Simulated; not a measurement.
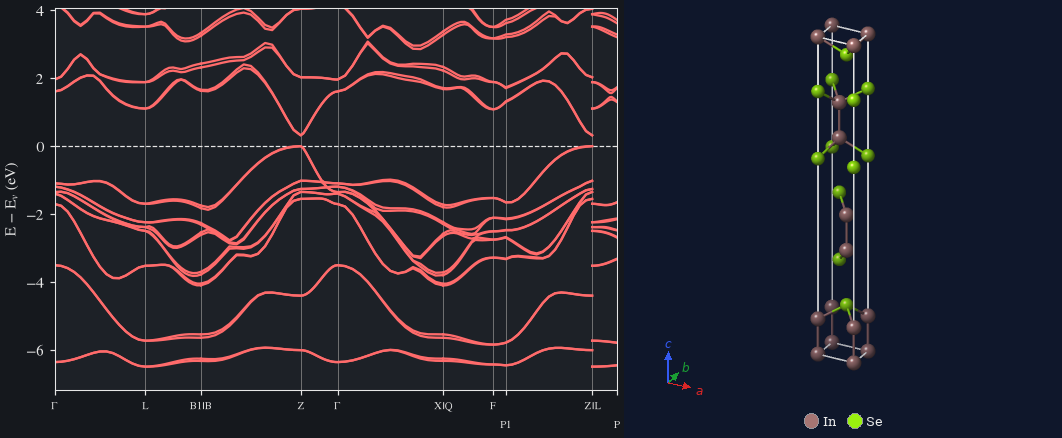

Band structure, beside the structure. Energies are counted from the top of the valence band.

The input:

```yaml
crystal:
  lattice:
    - [2.0, 1.1547005384, 8.44]
    - [-2.0, 1.1547005384, 8.44]
    - [0.0, -2.3094010768, 8.44]
  atoms:
    - { symbol: In, position: [0.8886, 0.8886, 0.8886] }
    - { symbol: In, position: [0.0, 0.0, 0.0] }
    - { symbol: Se, position: [0.1719, 0.1719, 0.1719] }
    - { symbol: Se, position: [0.3835, 0.3835, 0.3835] }
hamiltonian:
  xc: pbesol
  pseudopotentials: { kind: paw_fr }
magnetization:
  noncollinear: true
  spin_orbit: true
kpoints:
  mp_grid: { grid: [6, 6, 6] }
  band_path:
    path:
      - [[0.0, 0.0, 0.0], [0.5, 0.0, 0.0], [0.5, 0.1791451724, -0.1791451724]]
      - [[0.8208548276, 0.5, 0.1791451724], [0.5, 0.5, 0.5], [0.0, 0.0, 0.0], [0.3395725862, 0.0, -0.3395725862]]
      - [[0.6604274138, 0.3395725862, 0.0], [0.5, 0.5, 0.0], [0.6604274138, 0.6604274138, 0.1791451724], [0.5, 0.5, 0.5]]
      - [[0.5, 0.0, 0.0], [0.8208548276, 0.3395725862, 0.3395725862]]
    npoints: 14
scf:
  occupations: { method: fermi_dirac, width: 0.05 }
  n_extra_bands: 10
output:
  forces: true
  stress: true
  eigenvalues: true
  fatbands: true
```

System: InSe, space group R3m, 4 atoms in the primitive cell.

Method: PBEsol, built-in PAW, spin-orbit coupling, no magnetisation, 6×6×6 k mesh, 420 eV cutoff, Fermi-Dirac smearing of 0.05 eV.

> What does the band structure say about the gap?

The bands leave a gap. The gap along this path is 0.32 eV and direct: both edges lie at Z.

> What are the direct gaps at P, P1 and L?

The direct gaps are 2.95 eV at P, 2.95 eV at P1 and 2.80 eV at L.

> How much do the top valence band and the lowest conduction band disperse along the path?

The top valence band spans 1.8 eV and the lowest conduction band 2.0 eV.

The PAW data sets were made with another functional. LDA, GGA and most meta-GGA functionals understate gaps. In reduced coordinates of the cell that was run, L is (0.5, 0, 0), B1 is (0.5, 0.179, −0.179), B is (0.821, 0.5, 0.179), Z is (0.5, 0.5, 0.5), X is (0.34, 0, −0.34), Q is (0.66, 0.34, 0), F is (0.5, 0.5, 0), P1 is (0.66, 0.66, 0.179) and P is (0.821, 0.34, 0.34).

Timing: the PBEsol band structure with spin-orbit coupling behind this (4 atoms in its input) needed 3.8 min (wall time) on 2 threads of Intel Xeon at 2.5 GHz (Skylake/Cascade Lake), with a peak memory of 1.3 GiB. The command was `dft run input.yaml --threads 2 --pin off --max-ram 5632MiB --backend cpu --events-out ev --progress --plain --runs-dir out`. The host was shared, and the program was a development build.
